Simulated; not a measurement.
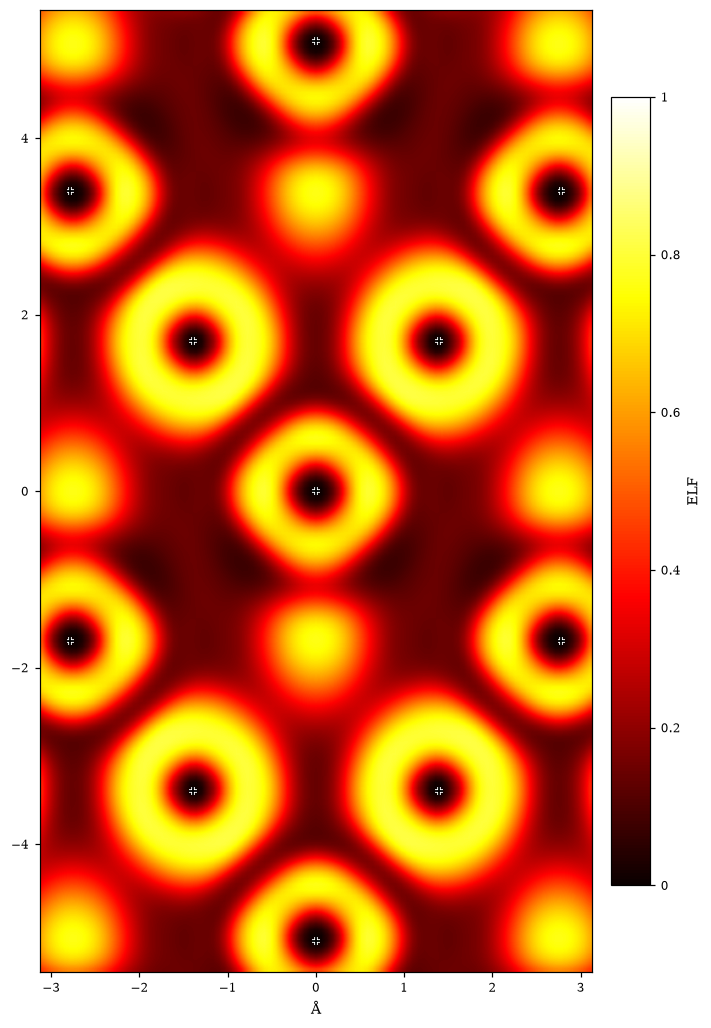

The electron localisation function on a plane through atoms (crosses mark nuclei in the plane).

Theory: DFT PBEsol, scalar-relativistic, plane waves, PAW.

Candidates:
A. Au, a = 4.08 Å, b = 4.08 Å, c = 4.08 Å, α = 90.00°, β = 90.00°, γ = 90.00°. Space group Fm-3m; a structure from a database of computed crystals, not necessarily the ambient phase; computed without spin polarisation.
B. AlGaAs$_{2}$ (slab), a = 4.01 Å, b = 4.01 Å, c = 25.63 Å, α = 90.00°, β = 90.00°, γ = 120.00°. Not relaxed (largest force component 0.6 eV/Å).
C. TaN, a = 2.94 Å, b = 2.94 Å, c = 5.56 Å, α = 90.00°, β = 90.00°, γ = 120.00°. Space group P6₃/mmc.

**Which system is this?**

Candidate C: TaN on the (110) plane of the conventional cell, which holds Ta and N. Ta–N (2.20 Å): the ELF peaks at about 0.80 in the valence shell of N, 0.7 Å from its nucleus, and is about 0.20 at the midpoint: no shared electron pair shows on this line.

Wall-clock times: PBEsol cell relaxation (2 runs), 14 to 34 s each; PBEsol single point (8 atoms), 33 s. They ran on one thread of Intel Xeon Platinum 8259CL (Skylake/Cascade Lake) or Intel Xeon Platinum 8375C (Ice Lake). This isn't a like-for-like benchmark. The hosts were shared, and the program was a development build.
